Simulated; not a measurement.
# AlN: geometry relaxation

- system: AlN (P6₃mc, 4 atoms in the cell)
- method: DFT r2SCAN, scalar-relativistic, plane waves, PAW, no spin polarisation

The structure was made by swapping elements on the sites of another compound; it need not be a known phase. It belongs to a series of runs on one base structure; here: Ga -> Al on all its sites, cell and atoms relaxed.

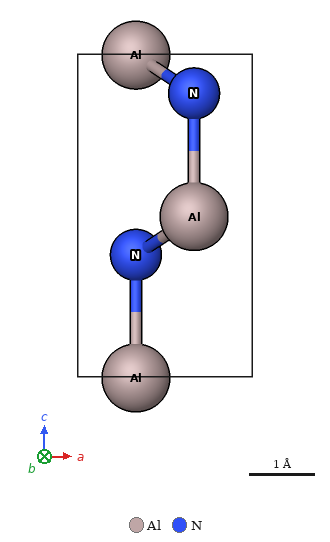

The input geometry (ball-and-stick view of the cell of the calculation, along the b axis). An atom can appear more than once, as a periodic image.

Summary

| quantity | value |
| --- | --- |
| outcome | converged |
| space group (tolerance 0.01 Å) | P6₃mc (186) |
| electrons treated | 16 |
| free energy | −1856.9704 eV |
| Fermi energy | 9.367 eV |
| gap on the k-point mesh | 4.88 eV |
| pressure | −0.01 GPa |
| final volume | 41.62 Å³ |
| largest force (length of the vector) at the end | 0.001 eV/Å |
| final cell | a = 3.107 Å, b = 3.107 Å, c = 4.979 Å, α = 90.00°, β = 90.00°, γ = 120.00° |
| hardware | 2 threads of Arm Neoverse V2, 24 GiB of memory available, shared host |
| wall time | 14 s (CPU time 28 s) |
| peak memory | 0.46 GiB |

The input
```yaml
crystal:
  lattice:
    - [3.1067779178, 0.0, 0.0]
    - [-1.5533889589, 2.6905486007, 0.0]
    - [0.0, 0.0, 4.9788412265]
  atoms:
    - { symbol: Al, position: [0.6666666667, 0.3333333333, 0.4968078603] }
    - { symbol: Al, position: [0.3333333333, 0.6666666667, 0.9968078603] }
    - { symbol: "N", position: [0.6666666667, 0.3333333333, 0.8781921397] }
    - { symbol: "N", position: [0.3333333333, 0.6666666667, 0.3781921397] }
basis:
  ecutwfc: 500
kpoints:
  mp_grid: { grid: [12, 12, 6] }
hamiltonian:
  xc: r2scan
scf:
  occupations: { method: gaussian, width: 0.02 }
output:
  forces: true
  stress: true
  eigenvalues: true
  write_density: true
  write_potential: true
  elf: true
  volumetric_format: npy
relax:
  adjacent_minimum: "off"
  f_tol: 0.01
  max_steps: 60
  cell: { stress_tol: 0.1 }
```

Launch command:
```bash
dft run input.yaml --threads 2 --pin off --max-ram 5120MiB --backend cpu --events-out ev --progress --plain --runs-dir out
```

What the program printed
```
Engine: dft, aarch64-unknown-linux-gnu
Pseudopotentials: kind: paw
Pseudopotential: Al, paw, valence charge 3, recommended cutoff 500 eV (meta_gga), Al.paw
Pseudopotential: N, paw, valence charge 5, recommended cutoff 500 eV (meta_gga), N.paw
Functional definition: r2SCAN
  parameter k0 = 0.174
  parameter k1 = 0.065
  parameter a1 = 4.9479
  exchange = r2scan_x(k0 = k0, k1 = k1, a1 = a1)
  correlation = r2scan_c
Crystal: 4 atoms, lattice volume = 41.618 Å³
Basis set: ecut = 500 eV, 1087 PW (Γ), exchange–correlation on 96×96×160 points (64 copies of the dense FFT grid, shifted against one another)
Bands: 12, of which v1, the nominal top of the filled ones, is band 8 counted from 1 (7 counted from 0)
Symmetry: 12 space group operations
Space group: P63mc (ITA 186), of the structure as read, at distance tolerance 3.5e-5 Å
k-points: 76 of 864 (time reversal used)
Non-local potential: Al, projectors of the file, l = 0: 2, l = 1: 2, l = 2: 1
Non-local potential: N, projectors of the file, l = 0: 2, l = 1: 2, l = 2: 1
PAW form: soft (Blöchl's): semilocal exchange-correlation on the pseudo side does not see the compensation charge
PAW frozen core: Al, regenerated for the run's functional (the file was generated under x = pbe(κ = 0.804, μ = 0.2195149727645171), c = pbe(β = 0.06672455060314922))
PAW frozen core: N, regenerated for the run's functional (the file was generated under x = pbe(κ = 0.804, μ = 0.2195149727645171), c = pbe(β = 0.06672455060314922))
PAW one-centre angular grid: Al, 302 points (default); XC on 160 Gauss nodes
PAW one-centre angular grid: N, 302 points (default); XC on 160 Gauss nodes
Initial density: superposition of atomic densities (neutral atoms: chi_scale 0, normalization atom), corrected by the library's trained network
Initial wavefunctions: pseudopotential atomic-orbital guess
Functional: x = r2scan, c = r2scan; τ floored in thin density (d = 2e-4 eV/Å³)
SCF iter   1: F=—  HF=-1856.828111 eV  |F-HF|=—  |Δ(HF+E_count)|=         —  Δρ=6.55e-3  dr2=1.75e-2  dr2_τ=3.14e-1  ethr=1.77e-3  ⟨swp⟩=6.3  Hψ=6229  notcnv=0
preconditioner: auto → none  [insulator: Δε(μ)=4.784 eV  Ē_g=14.230 eV  σ=0.020 eV  W_gap=1.00  n_scr=2 (ndim 8)  ℏωp=23.0 eV  f_vac=0.000  D(μ)=0.00/eV (n_scr^D=0)  ε∞_Penn≈3.6]
SCF iter   2: F=—  HF=-1856.970714 eV  |F-HF|=—  |Δ(HF+E_count)|=   1.43e-1  Δρ=4.50e-3  dr2=3.81e-3  dr2_τ=2.91e-4  ethr=1.09e-4  ⟨swp⟩=3.0  Hψ=2717  notcnv=0
SCF iter   3: F=—  HF=-1856.970386 eV  |F-HF|=—  |Δ(HF+E_count)|=   3.28e-4  Δρ=6.64e-4  dr2=1.35e-4  dr2_τ=5.96e-5  ethr=2.38e-5  ⟨swp⟩=2.0  Hψ=1216  notcnv=0
SCF iter   4: F=—  HF=-1856.970375 eV  |F-HF|=—  |Δ(HF+E_count)|=   1.09e-5  Δρ=1.87e-4  dr2=1.52e-5  dr2_τ=8.96e-7  ethr=8.44e-7  ⟨swp⟩=2.1  Hψ=1434  notcnv=0
SCF iter   5: F=—  HF=-1856.970371 eV  |F-HF|=—  |Δ(HF+E_count)|=   3.75e-6  Δρ=4.71e-5  dr2=1.09e-6  dr2_τ=1.09e-7  ethr=9.53e-8  ⟨swp⟩=2.0  Hψ=1492  notcnv=0
SCF iter   6: F=—  HF=-1856.970371 eV  |F-HF|=—  |Δ(HF+E_count)|=   1.88e-8  Δρ=2.24e-5  dr2=2.47e-7  dr2_τ=4.66e-9  ethr=6.25e-10  ⟨swp⟩=9.0  Hψ=6929  notcnv=0
SCF iter   7: F=-1856.970371 eV  HF=-1856.970371 eV  |F-HF|=1.03e-8  |Δ(HF+E_count)|=   2.59e-8  Δρ=6.24e-6  dr2=1.91e-8  dr2_τ=4.27e-10  ethr=6.25e-10  ⟨swp⟩=7.0  Hψ=4697  notcnv=0
SCF 1 converged in 7 iterations: F = -1856.970371 eV  dr2 = 1.91e-8
  greatest PAW one-centre occupation: 0.794 electrons in one spin orbital (limit 2), on the N atom at site 2 (counted from 0), in its partial waves of l = 0
relax step   1: F+E_penalty+E_count = -1856.97037110 eV  Δ(F+E_penalty+E_count) = +0.000e0 eV  max|allowed force component| = 1.433e-2 eV/Å  Δτ_max = 0.0000 Å  P = -0.016 GPa  Ω = 41.618 Å³  (7 SCF iters, dr2 threshold 1.00e-7 eV, accepted)
Crystal: 4 atoms, lattice volume = 41.616 Å³
Initial density: handed on by an earlier stage of this run
Initial wavefunctions: those handed on with the density
iter 1 solved again at ethr=2.82e-9 eV; its pass at ethr=3.10e-3 eV (dr2=4.51e-7 eV) is discarded
SCF iter   1: F=—  HF=-1856.970379 eV  |F-HF|=—  |Δ(HF+E_count)|=         —  Δρ=3.25e-5  dr2=4.83e-7  dr2_τ=1.49e-6  ethr=2.82e-9  ⟨swp⟩=2.1  Hψ=5802  notcnv=0
preconditioner: auto → none  [insulator: Δε(μ)=4.882 eV  Ē_g=14.180 eV  σ=0.020 eV  W_gap=1.00  n_scr=2 (ndim 8)  ℏωp=23.0 eV  f_vac=0.000  D(μ)=0.00/eV (n_scr^D=0)  ε∞_Penn≈3.6]
SCF iter   2: F=—  HF=-1856.970379 eV  |F-HF|=—  |Δ(HF+E_count)|=   1.34e-7  Δρ=1.28e-5  dr2=5.42e-8  dr2_τ=6.32e-9  ethr=2.82e-9  ⟨swp⟩=2.9  Hψ=1539  notcnv=0
SCF iter   3: F=-1856.970379 eV  HF=-1856.970379 eV  |F-HF|=2.88e-9  |Δ(HF+E_count)|=   3.12e-9  Δρ=5.15e-6  dr2=8.32e-9  dr2_τ=1.95e-9  ethr=8.02e-11  ⟨swp⟩=6.9  Hψ=4506  notcnv=0
SCF 2 converged in 3 iterations: F = -1856.970379 eV  dr2 = 8.32e-9
  greatest PAW one-centre occupation: 0.794 electrons in one spin orbital (limit 2), on the N atom at site 3 (counted from 0), in its partial waves of l = 0
relax step   2: F+E_penalty+E_count = -1856.97037909 eV  Δ(F+E_penalty+E_count) = -7.981e-6 eV  max|allowed force component| = 1.042e-2 eV/Å  Δτ_max = 0.0002 Å  P = -0.008 GPa  Ω = 41.616 Å³  energy of the carried Pulay correction = +4.430e-7 eV  (3 SCF iters, dr2 threshold 1.28e-8 eV, accepted)
Crystal: 4 atoms, lattice volume = 41.617 Å³
iter 1 solved again at ethr=1.75e-8 eV; its pass at ethr=3.10e-3 eV (dr2=2.79e-6 eV) is discarded
SCF iter   1: F=—  HF=-1856.970388 eV  |F-HF|=—  |Δ(HF+E_count)|=         —  Δρ=8.91e-5  dr2=3.16e-6  dr2_τ=7.30e-6  ethr=1.75e-8  ⟨swp⟩=2.8  Hψ=6023  notcnv=0
preconditioner: auto → none  [insulator: Δε(μ)=4.879 eV  Ē_g=14.180 eV  σ=0.020 eV  W_gap=1.00  n_scr=2 (ndim 8)  ℏωp=23.0 eV  f_vac=0.000  D(μ)=0.00/eV (n_scr^D=0)  ε∞_Penn≈3.6]
SCF iter   2: F=—  HF=-1856.970387 eV  |F-HF|=—  |Δ(HF+E_count)|=   9.64e-7  Δρ=3.41e-5  dr2=3.66e-7  dr2_τ=1.30e-8  ethr=1.75e-8  ⟨swp⟩=2.4  Hψ=1486  notcnv=0
SCF iter   3: F=-1856.970387 eV  HF=-1856.970387 eV  |F-HF|=2.66e-9  |Δ(HF+E_count)|=   6.51e-8  Δρ=6.35e-6  dr2=6.02e-9  dr2_τ=2.82e-10  ethr=4.24e-11  ⟨swp⟩=5.0  Hψ=5150  notcnv=0
SCF 3 converged in 3 iterations: F = -1856.970387 eV  dr2 = 6.02e-9
relax step   3: F+E_penalty+E_count = -1856.97038671 eV  Δ(F+E_penalty+E_count) = -7.628e-6 eV  max|allowed force component| = 8.008e-4 eV/Å  Δτ_max = 0.0004 Å  P = -0.013 GPa  Ω = 41.617 Å³  energy of the carried Pulay correction = +2.604e-7 eV  (3 SCF iters, dr2 threshold 6.79e-9 eV, accepted)
Initial wavefunctions: pseudopotential atomic-orbital guess (no wavefunctions were taken with the density)
iter 1 solved again at ethr=6.01e-9 eV; its pass at ethr=3.10e-3 eV (dr2=9.62e-7 eV) is discarded
SCF iter   1: F=—  HF=-1856.970386 eV  |F-HF|=—  |Δ(HF+E_count)|=         —  Δρ=6.26e-6  dr2=5.93e-9  dr2_τ=2.86e-10  ethr=6.01e-9  ⟨swp⟩=3.5  Hψ=9114  notcnv=0
SCF iter   2: F=—  HF=-1856.970386 eV  |F-HF|=—  |Δ(HF+E_count)|=   2.07e-9  Δρ=3.02e-6  dr2=1.42e-9  dr2_τ=6.61e-11  ethr=3.70e-11  ⟨swp⟩=2.2  Hψ=1399  notcnv=0
SCF iter   3: F=-1856.970386 eV  HF=-1856.970386 eV  |F-HF|=9.55e-11  |Δ(HF+E_count)|=  9.72e-10  Δρ=5.94e-7  dr2=1.31e-10  dr2_τ=2.08e-11  ethr=1.00e-12  ⟨swp⟩=4.2  Hψ=4558  notcnv=0
SCF 4 converged in 3 iterations: F = -1856.970386 eV  dr2 = 1.31e-10
relax step   4: F+E_penalty+E_count = -1856.97038571 eV  Δ(F+E_penalty+E_count) = +1.007e-6 eV  max|allowed force component| = 7.426e-4 eV/Å  Δτ_max = 0.0000 Å  P = -0.013 GPa  Ω = 41.617 Å³  stress off target by 4.50e-2 GPa  SCF on the basis re-selected at this cell (its energy is not comparable with the rows above)  (3 SCF iters)
```

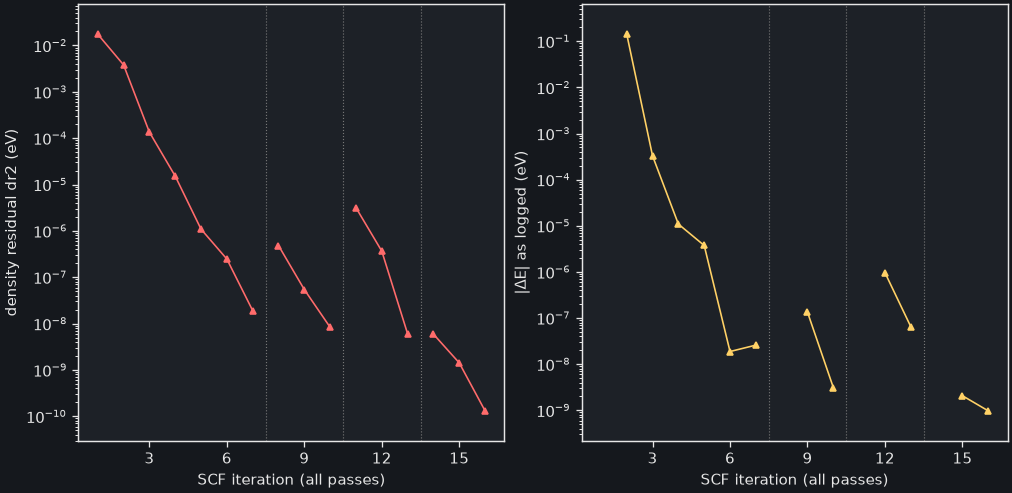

Convergence of the self-consistent field: density residual dr2 and size of the energy change against the SCF iteration. The dotted lines part the SCF passes of the relaxation: geometry steps, rejected trials and re-solves on a re-selected basis. The passes take 7, 3, 3 and 3 iterations.

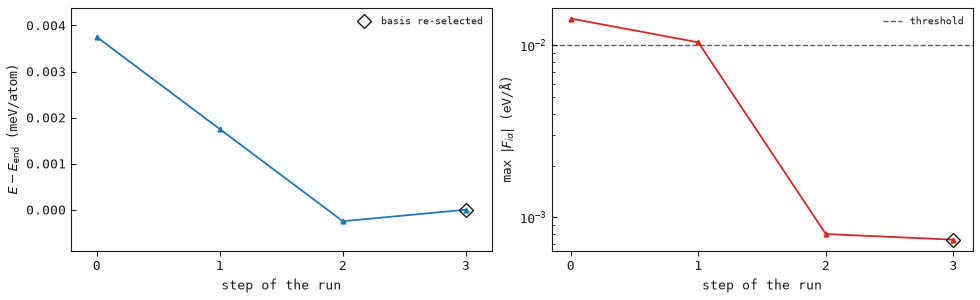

Progress of the relaxation, step by step (the first geometry is step 0 here and step 1 in the log). The atoms keep their places (all moves are under 0.005 Å). The cell stays as it was. The space group stays P6_3mc (No. 186). The energy falls by next to nothing (0.0 meV per atom) in 2 geometry steps. Largest force component: 0.014 eV/Å at the start, 0.00074 eV/Å at the end. Pressure: −0.02 GPa at the start and −0.01 GPa at the end. A last SCF at the same geometry on a re-selected plane-wave basis shifts the energy by +0.0 meV per atom. (Atoms are counted from 1 in the order of the input.)

```
basis re-selected at this cell: Δ(F+E_penalty+E_count) = +1.007e-6 eV, ΔP = +0.000 GPa vs the last step (what re-selecting the basis moved, of the pressure what is left beyond the Pulay correction that the steps carried, after the strain that the cell walked since its last selection, with what the two solves' SCF thresholds leave and, on support functions, any second-order correction that the steps lacked; it is no measure of the basis error at this ecutwfc). This SCF's stress stands 4.50e-2 GPa from its target on what of the cell is left free (relax.cell.stress_tol is 1.00e-1 GPa) and its largest allowed force component is 7.43e-4 eV/Å (relax.f_tol is 1.00e-2 eV/Å): within both
SCF converged after 3 iterations
Free energy (F): -1856.970386 eV
Harris-Foulkes:  -1856.970386 eV  (|F-HF|=9.55e-11)
Internal energy: -1856.970386 eV  (E = F + TS)
E sigma→0 (E₀):  -1856.970386 eV
Fermi energy:    9.367002 eV
--- Per-component energies (eV) ---
  E_band       = 23.135460
  E_kinetic    = 321.359633
  E_local      = -448.713877  (includes V_loc(G=0)·N_el)
  E_nonlocal   = 108.521213
  E_hartree    = 157.354213
  E_xc         = -197.822216
  E_vxc        = -238.486196  (∫ρ·V_xc dr)
  E_paw        = -1204.934724  (= ΣΔE_a)
  E_vpaw       = -47.057034  (= ΣTr[D̂ρ^β])
  E_aug_tail   = 0.000038  (compensation charges beyond the density's cutoff)
  E_vtau       = 12.802997  (kinetic-family band-sum trace: ∫τ·v_τ [+ j·A + Jᵃ·Aᵃ] dr)
  E_ewald      = -592.555320
  E_core_change = -0.179345  (= ΣΔE_core)
  E_smearing   = -0.000000  (= −TS)
  E_closure    = -0.000000  (closes the sum)
  Σ components = -1856.970386   (vs F -1856.970386, Δ=0.00e0)
--- Forces (eV/Å), atoms counted from 1 ---
  atom   1  Al    -0.00000000    -0.00000000     0.00076573
  atom   2  Al    -0.00000000     0.00000000     0.00076573
  atom   3  N     -0.00000000     0.00000000    -0.00071953
  atom   4  N      0.00000000    -0.00000000    -0.00071953
  max |Σ_I F_I| component: 9.24e-5 eV/Å
--- Stress (GPa, compression-positive) ---
        0.003461       0.000000       0.000000
       -0.000000       0.003461       0.000000
        0.000000       0.000000      -0.044992
  P = ⅓ Tr σ = -0.0127 GPa (-0.127 kbar)
--- Band table (eV; the first three rows and the last of 76) ---
  k-point 0: bands = ["-9.0533", "-6.9399", "0.8590", "6.0428", "6.0428", "6.7049", "6.7049", "6.9273", "11.8067", "14.4552", "18.5269", "18.9811"]
  k-point 1: bands = ["-8.9465", "-7.1382", "1.2280", "6.0848", "6.0848", "6.3296", "6.6582", "6.6582", "12.3008", "14.5140", "18.3435", "18.9417"]
  k-point 2: bands = ["-8.6378", "-7.6167", "2.2075", "5.0208", "6.2012", "6.2012", "6.5322", "6.5322", "13.2880", "14.5414", "18.0589", "18.9852"]
  k-point 75: bands = ["-6.5484", "-6.5484", "2.0596", "2.0596", "3.0073", "3.0073", "6.1140", "6.1140", "15.0769", "15.0769", "15.5702", "15.5702"]
--- Relaxed structure (3 steps of the walk, 3 accepted, 1 SCFs on fresh bases) ---
  F+E_penalty+E_count = -1856.97038571 eV   max|allowed force component| = 7.426e-4 eV/Å   (the final SCF, on the basis selected at the relaxed cell)
  cell:  # Å, volume = 41.6167 Å³
    - [3.106658301691512, 2.7625548011734017e-33, -1.3884715537147568e-33]
    - [-1.553329150845756, 2.6904450101426702, 6.817751381221553e-34]
    - [-7.493955356821516e-34, -1.4872619092768855e-33, 4.979095640480509]
  atoms:
    - { symbol: Al, position: [0.6666666666666666, 0.33333333333333337, 0.4967002431897571] }
    - { symbol: Al, position: [0.33333333333333337, 0.6666666666666667, 0.9967002431897568] }
    - { symbol: N, position: [0.6666666666666666, 0.33333333333333337, 0.8782997568102431] }
    - { symbol: N, position: [0.33333333333333337, 0.6666666666666667, 0.37829975681024297] }
```

Trajectory as extended XYZ (Å, eV, eV/Å), 4 frames, from step=1 to step=4
```
4
Lattice="3.1068 0.0000 0.0000 -1.5534 2.6905 0.0000 0.0000 0.0000 4.9788" Properties=species:S:1:pos:R:3:forces:R:3 step=1 energy=-1856.97037 pressure_GPa=-0.02
Al    1.5534    0.8969    2.4735    0.0000   0.0000  -0.0143
Al    0.0000    1.7937    4.9629    0.0000   0.0000  -0.0143
N     1.5534    0.8969    4.3724    0.0000   0.0000   0.0143
N     0.0000    1.7937    1.8830    0.0000   0.0000   0.0143
4
Lattice="3.1068 0.0000 0.0000 -1.5534 2.6906 0.0000 0.0000 0.0000 4.9786" Properties=species:S:1:pos:R:3:forces:R:3 step=2 energy=-1856.97038 pressure_GPa=-0.01
Al    1.5534    0.8969    2.4732    0.0000   0.0000  -0.0104
Al    0.0000    1.7937    4.9625    0.0000   0.0000  -0.0104
N     1.5534    0.8969    4.3723    0.0000   0.0000   0.0104
N     0.0000    1.7937    1.8830    0.0000   0.0000   0.0104
4
Lattice="3.1067 0.0000 0.0000 -1.5533 2.6904 0.0000 0.0000 0.0000 4.9791" Properties=species:S:1:pos:R:3:forces:R:3 step=3 energy=-1856.97039 pressure_GPa=-0.01
Al    1.5533    0.8968    2.4731    0.0000   0.0000   0.0008
Al    0.0000    1.7936    4.9627    0.0000   0.0000   0.0008
N     1.5533    0.8968    4.3731    0.0000   0.0000  -0.0008
N     0.0000    1.7936    1.8836    0.0000   0.0000  -0.0008
4
Lattice="3.1067 0.0000 0.0000 -1.5533 2.6904 0.0000 0.0000 0.0000 4.9791" Properties=species:S:1:pos:R:3:forces:R:3 step=4 energy=-1856.97039 pressure_GPa=-0.01
Al    1.5533    0.8968    2.4731    0.0000   0.0000   0.0008
Al    0.0000    1.7936    4.9627    0.0000   0.0000   0.0008
N     1.5533    0.8968    4.3731    0.0000   0.0000  -0.0007
N     0.0000    1.7936    1.8836    0.0000   0.0000  -0.0007
```

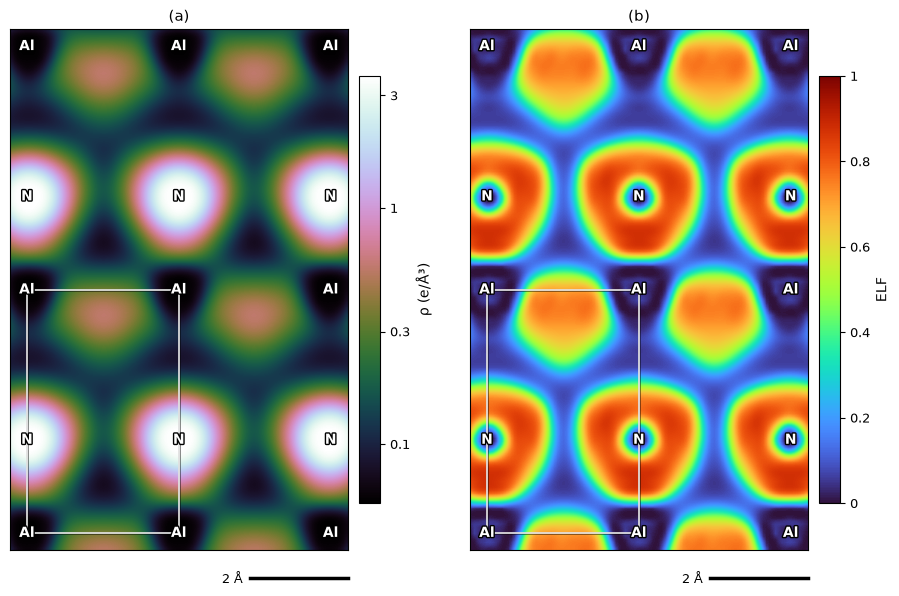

(a) valence electron density; (b) electron localisation function on the (010) plane of the conventional cell. Al–N (1.90 Å): ρ is about 0.68 e/Å³ halfway; the ELF is about 0.90 at the midpoint. Away from the nuclei the density in this plane falls to 0.07 e/Å³ at its lowest. The fields are those of the smooth PAW valence density.
